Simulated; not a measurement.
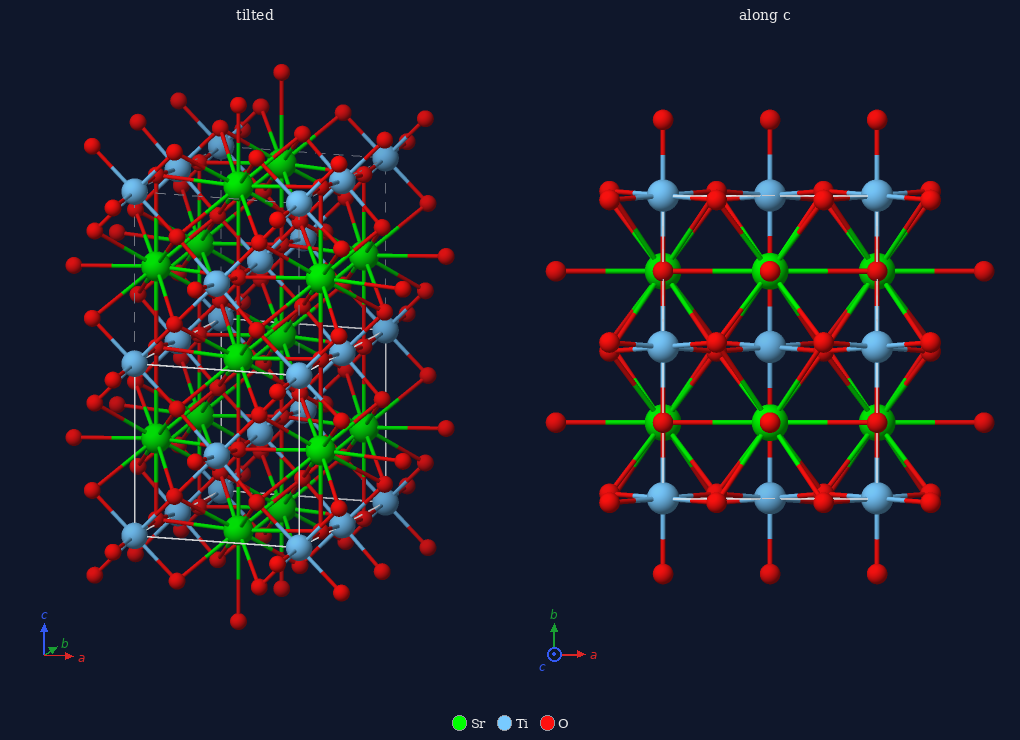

Ball-and-stick representation of a periodic structure, projected slightly off an axis and along the c axis. The structure is repeated 1×1×2 times; solid lines mark one conventional unit cell. Some neighbours outside the box are added.

SrTiO$_{3}$, space group Imma (No. 74), a = 5.50 Å, b = 7.78 Å, c = 5.50 Å, α = 90.00°, β = 90.00°, γ = 90.00°.

Computational set-up: DFT PBEsol, scalar-relativistic, plane waves, PAW, cutoff 420 eV, k-points about 0.23 Å⁻¹ apart, Gaussian smearing of 0.05 eV, no spin polarisation.

Question: What does the calculation say: metal or gapped?

Answer: A semiconductor at this level, with a gap of 1.93 eV on the k-mesh (the true edges may lie between mesh points, so the gap can be somewhat smaller).

Question: What is the computed pressure?

Answer: The computed pressure is -0.3 GPa (stretched: it would shrink).

Origin of the cell: a structure as deposited in the Crystallography Open Database. The cell was then strained or its atoms displaced on purpose. An electronic-structure calculation with the program was run on it.

The PBEsol single point behind this (10 atoms in its input) took 8.6 s on 2 threads of Arm Neoverse V1, with a peak memory of 0.53 GiB. Command: `dft run input.yaml --threads 2 --pin off --max-ram 5120MiB --backend cpu --events-out ev --progress --plain --runs-dir out`. The host was shared, so the time is rough. The program was a development build.
